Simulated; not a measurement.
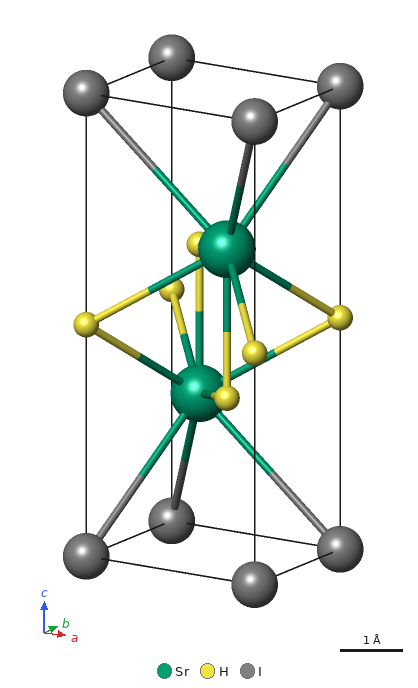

The crystal in a ball-and-stick representation, seen slightly off an axis. The wireframe shows the conventional unit cell.

Sr2H3I, space group P-3m1 (No. 164), a = 4.236 Å, b = 4.236 Å, c = 7.674 Å, α = 90.00°, β = 90.00°, γ = 120.00°. Its origin is a structure listed in the Materials Project. Earlier steps of the study, as a rule a relaxation of our own, may have changed the cell and positions, so they can lie some per cent off the listed ones. A calculation with the program used it as input.

This one geometry was computed with an electronic-structure code (DFT, plane waves, PAW) at three levels of theory: r2SCAN, HSE06 and PBE. It was relaxed beforehand with r2SCAN.

**How does the band gap change with the level of theory?**

PBE: a gap of 2.11 eV, indirect; r2SCAN: a gap of 2.65 eV, indirect; HSE06: a gap of 2.99 eV, indirect.

**Collect the results in a table.**

| level | cutoff (eV) | k-mesh of the run's cell | gap (eV) | pressure (GPa) |
| --- | --- | --- | --- | --- |
| r2SCAN | 500 | 12×12×4 | 2.65 | 0.0 |
| HSE06 | 420 | 6×6×2 | 2.99 | -0.1 |
| PBE | 420 | 12×12×4 | 2.11 | 0.3 |

Gaps are taken on the k-mesh, the band path or extra points of each run.

Wall time of the runs with 6 atoms in the input: PBE single point, 4.1 s; r2SCAN single point, 10 s; HSE06 single point, 49 s. They ran on 4 threads of Arm Neoverse V1. The times give a sense of scale, and aren't a controlled comparison. The hosts were shared, so the times are rough. The program was a development build.
